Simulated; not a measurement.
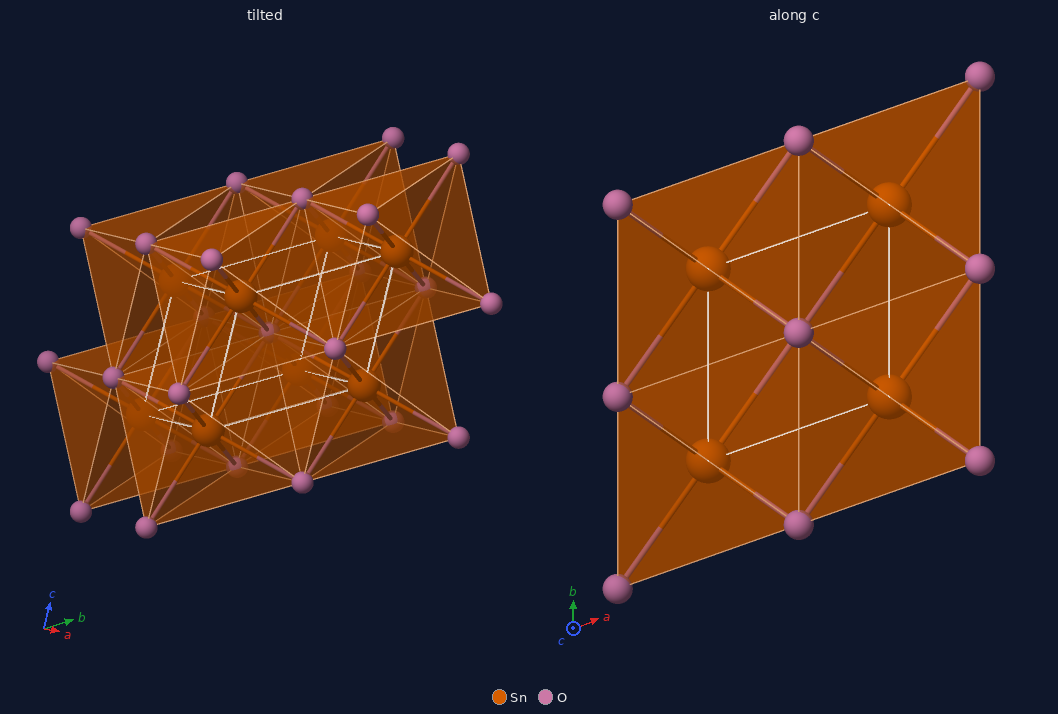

Drawn in the polyhedral manner and seen slightly off an axis and along the c axis. The edges of the simulation cell are marked. A few atoms beyond the faces are included.

Full input:
```yaml
crystal:
  lattice:
    - [0.0, 2.6176323681, 2.6176323681]
    - [2.6176323681, 0.0, 2.6176323681]
    - [2.6176323681, 2.6176323681, 0.0]
  atoms:
    - { symbol: Sn, position: [0.0, 0.0, 0.0] }
    - { symbol: O, position: [0.5, 0.5, 0.5] }
basis:
  ecutwfc: 420
kpoints:
  mp_grid: { grid: [10, 10, 10] }
hamiltonian:
  xc: pbesol
scf:
  occupations: { method: gaussian, width: 0.02 }
output:
  forces: true
  stress: true
  eigenvalues: true
  write_density: true
  write_potential: true
  elf: true
  volumetric_format: npy
```
Run as:
```sh
dft run input.yaml --threads 1 --pin off --max-ram 1331MiB --backend cpu --events-out ev --progress --plain --runs-dir out
```

Computational set-up: DFT PBEsol, scalar-relativistic, plane waves, PAW, cutoff 420 eV, the zone sampled with 10×10×10 points, Gaussian smearing of 0.02 eV, no spin polarisation.

What does the calculation say: metal or gapped?

A semiconductor at this level, with a gap of 0.69 eV on the k-mesh (the true edges may lie between mesh points, so the gap can be somewhat smaller).

What is the computed pressure?

The computed pressure is -9.4 GPa (stretched: it would shrink).

Starting structure: a structure as deposited in the Crystallography Open Database, with elements exchanged, so it need not be a known form of the compound. The cell was then strained or its atoms displaced on purpose. The program was used for an electronic-structure calculation on it.

At this level of theory the cell isn't at rest (stretched, at -9 GPa), so its distances can differ from those at equilibrium, the more so the softer the solid.

Cost: the PBEsol single point behind this (2 atoms in its input) took 3.6 s of wall time on one thread (processor not recorded). The program was a development build.
